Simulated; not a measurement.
Run report: AlAs, molecular dynamics (part 2 of 2)

Continued. System: AlAs (16 atoms in the cell). Method: DFT PBEsol, scalar-relativistic, plane waves, PAW, no spin polarisation; cutoff 420 eV, 2×2×2 k-mesh, Fermi–Dirac smearing of 0.0689 eV. The structure derives from a Materials Project entry. It belongs to a series of runs on one base structure; here: dynamics (npt_langevin) at 800 K, volume × 1.02.

Geometry of the input (Å; fractional positions):
```
-4.0289  0.0000  6.6214
-4.0289  0.0000  -6.6214
4.0289  -6.9783  0.0000
Al 0.3337  0.3330  0.1667
Al 0.3337  0.3330  0.6667
Al 0.8337  0.8330  0.1667
Al 0.8337  0.8330  0.6667
Al 0.4170  0.9163  0.3333
Al 0.4170  0.9163  0.8333
Al 0.9170  0.4163  0.3333
Al 0.9170  0.4163  0.8333
As 0.5210  0.1457  0.1667
As 0.5210  0.1457  0.6667
As 0.0210  0.6457  0.1667
As 0.0210  0.6457  0.6667
As 0.6043  0.7290  0.3333
As 0.6043  0.7290  0.8333
As 0.1043  0.2290  0.3333
As 0.1043  0.2290  0.8333
```

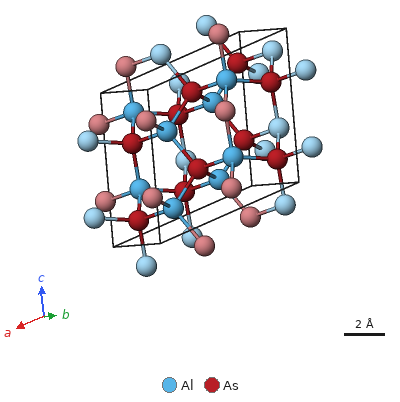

Fig. 1: The input geometry (ball-and-stick view of the cell of the calculation, seen at an oblique angle; neighbours outside the cell are drawn fainter).

## Log, continued
```
md step    15: t =    45.00 fs  T =   862.0 K  F+E_penalty+E_count = -42706.77037195 eV  E_kin = 1.782702 eV  conserved = -42701.88719874 eV  P_inst = 0.3846 GPa  V = 368.7595 Å³  selection 1  (6 SCF iters)
SCF 17 converged in 6 iterations: F = -42706.762526 eV  dr2 = 1.00e-8
md step    16: t =    48.00 fs  T =   884.1 K  F+E_penalty+E_count = -42706.76252584 eV  E_kin = 1.828473 eV  conserved = -42701.88798037 eV  P_inst = 0.4420 GPa  V = 368.5040 Å³  selection 1  (6 SCF iters)
SCF 18 converged in 6 iterations: F = -42706.757702 eV  dr2 = 1.24e-8
md step    17: t =    51.00 fs  T =   856.9 K  F+E_penalty+E_count = -42706.75770241 eV  E_kin = 1.772162 eV  conserved = -42701.88848504 eV  P_inst = 0.4973 GPa  V = 368.1285 Å³  selection 1  (6 SCF iters)
SCF 19 converged in 6 iterations: F = -42706.740746 eV  dr2 = 1.11e-8
md step    18: t =    54.00 fs  T =   884.7 K  F+E_penalty+E_count = -42706.74074571 eV  E_kin = 1.829661 eV  conserved = -42701.88801667 eV  P_inst = 0.6171 GPa  V = 367.6331 Å³  selection 1  (6 SCF iters)
SCF 20 converged in 6 iterations: F = -42706.747617 eV  dr2 = 1.26e-8
md step    19: t =    57.00 fs  T =  1046.6 K  F+E_penalty+E_count = -42706.74761688 eV  E_kin = 2.164487 eV  conserved = -42701.88866460 eV  P_inst = 0.7378 GPa  V = 367.3275 Å³  selection 1  (6 SCF iters)
SCF 21 converged in 7 iterations: F = -42706.788321 eV  dr2 = 1.66e-8
md step    20: t =    60.00 fs  T =   988.5 K  F+E_penalty+E_count = -42706.78832083 eV  E_kin = 2.044355 eV  conserved = -42701.88799743 eV  P_inst = 0.6195 GPa  V = 367.3204 Å³  selection 1  (7 SCF iters)
SCF 22 converged in 6 iterations: F = -42706.848874 eV  dr2 = 1.24e-8
md step    21: t =    63.00 fs  T =   696.4 K  F+E_penalty+E_count = -42706.84887387 eV  E_kin = 1.440322 eV  conserved = -42701.88834233 eV  P_inst = 0.3189 GPa  V = 367.4733 Å³  selection 1  (6 SCF iters)
SCF 23 converged in 6 iterations: F = -42706.901469 eV  dr2 = 1.70e-8
md step    22: t =    66.00 fs  T =   815.6 K  F+E_penalty+E_count = -42706.90146918 eV  E_kin = 1.686704 eV  conserved = -42701.89022812 eV  P_inst = 0.2807 GPa  V = 367.6449 Å³  selection 1  (6 SCF iters)
SCF 24 converged in 6 iterations: F = -42706.924812 eV  dr2 = 1.04e-8
md step    23: t =    69.00 fs  T =   646.7 K  F+E_penalty+E_count = -42706.92481237 eV  E_kin = 1.337457 eV  conserved = -42701.88711152 eV  P_inst = 0.0931 GPa  V = 367.7405 Å³  selection 1  (6 SCF iters)
SCF 25 converged in 6 iterations: F = -42706.920917 eV  dr2 = 5.85e-9
md step    24: t =    72.00 fs  T =   877.0 K  F+E_penalty+E_count = -42706.92091743 eV  E_kin = 1.813739 eV  conserved = -42701.88896638 eV  P_inst = 0.1079 GPa  V = 368.0182 Å³  selection 1  (6 SCF iters)
SCF 26 converged in 6 iterations: F = -42706.879580 eV  dr2 = 1.34e-8
md step    25: t =    75.00 fs  T =   780.6 K  F+E_penalty+E_count = -42706.87958013 eV  E_kin = 1.614318 eV  conserved = -42701.88830681 eV  P_inst = -0.1089 GPa  V = 368.5355 Å³  selection 1  (6 SCF iters)
SCF 27 converged in 6 iterations: F = -42706.785070 eV  dr2 = 1.19e-8
md step    26: t =    78.00 fs  T =   812.0 K  F+E_penalty+E_count = -42706.78507033 eV  E_kin = 1.679324 eV  conserved = -42701.88898699 eV  P_inst = -0.1884 GPa  V = 368.9479 Å³  selection 1  (6 SCF iters)
SCF 28 converged in 6 iterations: F = -42706.645790 eV  dr2 = 1.05e-8
md step    27: t =    81.00 fs  T =   776.7 K  F+E_penalty+E_count = -42706.64578993 eV  E_kin = 1.606292 eV  conserved = -42701.88880004 eV  P_inst = -0.2150 GPa  V = 369.1058 Å³  selection 1  (6 SCF iters)
SCF 29 converged in 6 iterations: F = -42706.504668 eV  dr2 = 1.37e-8
md step    28: t =    84.00 fs  T =   647.6 K  F+E_penalty+E_count = -42706.50466768 eV  E_kin = 1.339392 eV  conserved = -42701.88774101 eV  P_inst = -0.2579 GPa  V = 369.1447 Å³  selection 1  (6 SCF iters)
SCF 30 converged in 6 iterations: F = -42706.381572 eV  dr2 = 1.13e-8
md step    29: t =    87.00 fs  T =   758.5 K  F+E_penalty+E_count = -42706.38157151 eV  E_kin = 1.568638 eV  conserved = -42701.88909319 eV  P_inst = -0.1356 GPa  V = 369.0309 Å³  selection 1  (6 SCF iters)
SCF 31 converged in 7 iterations: F = -42706.315806 eV  dr2 = 6.72e-9
md step    30: t =    90.00 fs  T =   726.4 K  F+E_penalty+E_count = -42706.31580551 eV  E_kin = 1.502398 eV  conserved = -42701.88887170 eV  P_inst = -0.1301 GPa  V = 368.8461 Å³  selection 1  (7 SCF iters)
SCF 32 converged in 6 iterations: F = -42706.319258 eV  dr2 = 1.20e-8
md step    31: t =    93.00 fs  T =   773.2 K  F+E_penalty+E_count = -42706.31925760 eV  E_kin = 1.599037 eV  conserved = -42701.88949946 eV  P_inst = -0.1460 GPa  V = 368.8273 Å³  selection 1  (6 SCF iters)
SCF 33 converged in 6 iterations: F = -42706.380088 eV  dr2 = 1.55e-8
md step    32: t =    96.00 fs  T =   849.6 K  F+E_penalty+E_count = -42706.38008758 eV  E_kin = 1.757091 eV  conserved = -42701.89119182 eV  P_inst = -0.1278 GPa  V = 368.6207 Å³  selection 1  (6 SCF iters)
SCF 34 converged in 6 iterations: F = -42706.449521 eV  dr2 = 1.56e-8
md step    33: t =    99.00 fs  T =   739.3 K  F+E_penalty+E_count = -42706.44952078 eV  E_kin = 1.528999 eV  conserved = -42701.88887071 eV  P_inst = -0.1702 GPa  V = 368.2077 Å³  selection 1  (6 SCF iters)
SCF 35 converged in 6 iterations: F = -42706.523635 eV  dr2 = 1.18e-8
md step    34: t =   102.00 fs  T =   780.8 K  F+E_penalty+E_count = -42706.52363521 eV  E_kin = 1.614811 eV  conserved = -42701.89076451 eV  P_inst = -0.1122 GPa  V = 367.7968 Å³  selection 1  (6 SCF iters)
SCF 36 converged in 6 iterations: F = -42706.603736 eV  dr2 = 1.21e-8
md step    35: t =   105.00 fs  T =   752.7 K  F+E_penalty+E_count = -42706.60373612 eV  E_kin = 1.556689 eV  conserved = -42701.89093969 eV  P_inst = -0.0861 GPa  V = 367.3618 Å³  selection 1  (6 SCF iters)
SCF 37 converged in 6 iterations: F = -42706.631484 eV  dr2 = 1.03e-8
md step    36: t =   108.00 fs  T =   780.5 K  F+E_penalty+E_count = -42706.63148441 eV  E_kin = 1.614256 eV  conserved = -42701.89297499 eV  P_inst = 0.0308 GPa  V = 366.8510 Å³  selection 1  (6 SCF iters)
Crystal: 16 atoms, lattice volume = 366.562 Å³
iter 1 solved again at ethr=4.95e-6 eV; its pass at ethr=3.10e-3 eV (dr2=7.13e-3 eV) is discarded
SCF iter   1: F=—  HF=-42706.589226 eV  |F-HF|=—  |Δ(HF+E_count)|=         —  Δρ=1.34e-3  dr2=7.27e-3  ethr=4.95e-6  ⟨swp⟩=2.2  Hψ=1812  notcnv=0
preconditioner: auto → Resta (q_TF=auto, 2.335 Å⁻¹)  ε∞=4.6  [insulator: Δε(μ)=1.739 eV  Ē_g=8.235 eV  σ=0.069 eV  W_gap=1.00  n_scr=70 (ndim 8)  ℏωp=15.5 eV  f_vac=0.011  D(μ)=0.00/eV (n_scr^D=0)  ε∞_Penn≈4.6]
SCF iter   2: F=—  HF=-42706.588117 eV  |F-HF|=—  |Δ(HF+E_count)|=   1.11e-3  Δρ=7.47e-4  dr2=2.15e-3  ethr=4.95e-6  ⟨swp⟩=1.0  Hψ=352  notcnv=0
SCF iter   3: F=—  HF=-42706.587815 eV  |F-HF|=—  |Δ(HF+E_count)|=   3.02e-4  Δρ=1.13e-4  dr2=6.46e-5  ethr=1.49e-6  ⟨swp⟩=2.0  Hψ=448  notcnv=0
SCF iter   4: F=—  HF=-42706.587842 eV  |F-HF|=—  |Δ(HF+E_count)|=   2.63e-5  Δρ=4.86e-5  dr2=1.71e-5  ethr=4.49e-8  ⟨swp⟩=2.0  Hψ=640  notcnv=0
SCF iter   5: F=—  HF=-42706.587837 eV  |F-HF|=—  |Δ(HF+E_count)|=   4.43e-6  Δρ=1.90e-5  dr2=2.74e-6  ethr=1.19e-8  ⟨swp⟩=2.0  Hψ=640  notcnv=0
SCF iter   6: F=—  HF=-42706.587837 eV  |F-HF|=—  |Δ(HF+E_count)|=   6.15e-8  Δρ=4.33e-6  dr2=1.47e-7  ethr=1.90e-9  ⟨swp⟩=2.0  Hψ=640  notcnv=0
SCF iter   7: F=-42706.587837 eV  HF=-42706.587837 eV  |F-HF|=7.25e-9  |Δ(HF+E_count)|=   5.85e-8  Δρ=1.11e-6  dr2=8.75e-9  ethr=6.94e-11  ⟨swp⟩=4.0  Hψ=1232  notcnv=0
SCF 38 converged in 7 iterations: F = -42706.587837 eV  dr2 = 8.75e-9
md step    37: t =   111.00 fs  T =   819.7 K  F+E_penalty+E_count = -42706.58783732 eV  E_kin = 1.695361 eV  conserved = -42701.89309695 eV  P_inst = 0.1645 GPa  V = 366.5622 Å³  selection 1  (7 SCF iters)
Basis set: ecut = 420 eV, 7153 PW (Γ), exchange–correlation on 108×108×108 points (8 copies of the dense FFT grid, shifted against one another)
Initial wavefunctions: pseudopotential atomic-orbital guess (no wavefunctions were taken with the density)
iter 1 solved again at ethr=6.80e-8 eV; its pass at ethr=3.10e-3 eV (dr2=9.79e-5 eV) is discarded
SCF iter   1: F=—  HF=-42706.587940 eV  |F-HF|=—  |Δ(HF+E_count)|=         —  Δρ=2.73e-6  dr2=1.34e-8  ethr=6.80e-8  ⟨swp⟩=3.0  Hψ=2300  notcnv=0
eigensolver tolerance schedule: the retry pair's looser diagonalisation over-reported the residual by 7315.25 of it (diagonalisation noise at 0.19 of the residual, at the tolerance the schedule requests for it); recorded, not acted on — ethr = c·dr2/N_el stays at c = 1.0e-1
preconditioner: auto → Resta (q_TF=auto, 2.335 Å⁻¹)  ε∞=4.6  [insulator: Δε(μ)=1.739 eV  Ē_g=8.234 eV  σ=0.069 eV  W_gap=1.00  n_scr=70 (ndim 8)  ℏωp=15.5 eV  f_vac=0.011  D(μ)=0.00/eV (n_scr^D=0)  ε∞_Penn≈4.6]
SCF iter   2: F=-42706.587911 eV  HF=-42706.587911 eV  |F-HF|=8.12e-9  |Δ(HF+E_count)|=   2.94e-5  Δρ=1.43e-6  dr2=4.20e-9  ethr=9.30e-12  ⟨swp⟩=4.8  Hψ=1075  notcnv=0
SCF 39 converged in 2 iterations: F = -42706.587911 eV  dr2 = 4.20e-9
SCF converged after 2 iterations
Free energy (F): -42706.587911 eV
Harris-Foulkes:  -42706.587911 eV  (|F-HF|=8.12e-9)
Internal energy: -42706.587906 eV  (E = F + TS)
E sigma→0 (E₀):  -42706.587909 eV
Entropy (-TS):   -0.000005 eV (-0.000 meV/atom)
Fermi energy:    6.962027 eV
--- Per-component energies (eV) ---
  E_band       = -2164.663129
  E_kinetic    = 1009.440144
  E_local      = -17048.328652  (includes V_loc(G=0)·N_el)
  E_nonlocal   = -5261.628181
  E_hartree    = 9093.183214
  E_xc         = -942.522691
  E_vxc        = -864.887937  (∫ρ·V_xc dr)
  E_paw        = -17985.022734  (= ΣΔE_a)
  E_vpaw       = 1814.373292  (= ΣTr[D̂ρ^β])
  E_aug_tail   = 0.000042  (compensation charges beyond the density's cutoff)
  E_ewald      = -11579.593589
  E_core_change = 7.884542  (= ΣΔE_core)
  E_smearing   = -0.000005  (= −TS)
  E_closure    = -0.000000  (closes the sum)
  Σ components = -42706.587911   (vs F -42706.587911, Δ=0.00e0)
--- Forces (eV/Å), atoms counted from 1 ---
  atom   1  Al     0.39546307     0.16359912    -0.77919978
  atom   2  Al    -1.20931830     0.20310965    -0.35076302
  atom   3  Al     0.83765532     0.46731997    -1.27993556
  atom   4  Al     0.30097984    -0.82972581    -0.40326562
  atom   5  Al    -0.71395898     0.28648881     0.72851139
  atom   6  Al     0.51971959    -0.16828553     0.05365198
  atom   7  Al     0.19425389    -0.31952377     0.30515939
  atom   8  Al    -0.17836165    -0.51117499    -0.05472910
  atom   9  As    -0.74100893    -0.48437770     0.31010437
  atom  10  As    -0.61045838     0.46832189    -0.45506202
  atom  11  As     0.99215316     0.36727489     0.88475336
  atom  12  As     0.13220476     0.71042455     0.26216764
  atom  13  As     0.08616897     1.05463117    -0.31894274
  atom  14  As     0.98753229     0.51692639     1.01055897
  atom  15  As    -1.14276460    -1.38501578    -0.58928623
  atom  16  As     0.14973027    -0.53998781     0.67628001
  max |Σ_I F_I| component: 9.68e-6 eV/Å
--- Stress (GPa, compression-positive) ---
        0.598562      -0.171562       0.300489
       -0.171562      -2.392366      -0.256006
        0.300487      -0.256005       0.805495
  P = ⅓ Tr σ = -0.3294 GPa (-3.294 kbar)
--- MD trajectory: 37 steps, t = 0.0 → 111.0 fs ---
  final state: T = 819.7 K   F+E_penalty+E_count = -42706.58783732 eV   E_kin = 1.695361 eV
  conserved energy: peak-to-peak 8.087e-3 eV (5.055e-4 eV/atom) over 111.0 fs
  cell: V = 366.5622 Å³ at the end; means of 38 rows, the approach among them: V = 369.3349 Å³, P_inst = -0.0882 GPa
  mean static stress (GPa): xx 0.7058  yy -1.8998  zz -0.3939  yz 0.0641  xz 0.1367  xy 0.1342
  the result is of one more SCF, on plane waves selected at the last cell: its energy does not rank with the rows'
```

## Summary

- outcome: finished
- mean temperature over the second half: 793 K
- trajectory: 37 steps, 111 fs
- ensemble: npt_langevin
- temperature in the input: 800.0 K
- time step: 3.0 fs
- space group of the start (tolerance 0.01 Å): P6₃mc (186)
- electrons treated: 144
- potential energy (free energy of the electrons) (last step): −42706.5879 eV
- Fermi energy (last step): 6.962 eV
- pressure (without the kinetic term) (last step): −0.33 GPa
- largest force (length of the vector) (last step): 1.890 eV/Å
- hardware: 4 threads of an Arm (aarch64) CPU, shared host
- wall time: 2.7 min (CPU time 10 min)
- peak memory: 0.98 GiB

The k-point mesh is coarse (a preliminary or cheap run), so energies and forces are approximate. Warnings of the run: the SCF threshold is looser than advised for the printed stress. So short a trajectory is not equilibrated. The logged temperature at the start can lie below the typed one, since it is counted over all degrees of freedom.
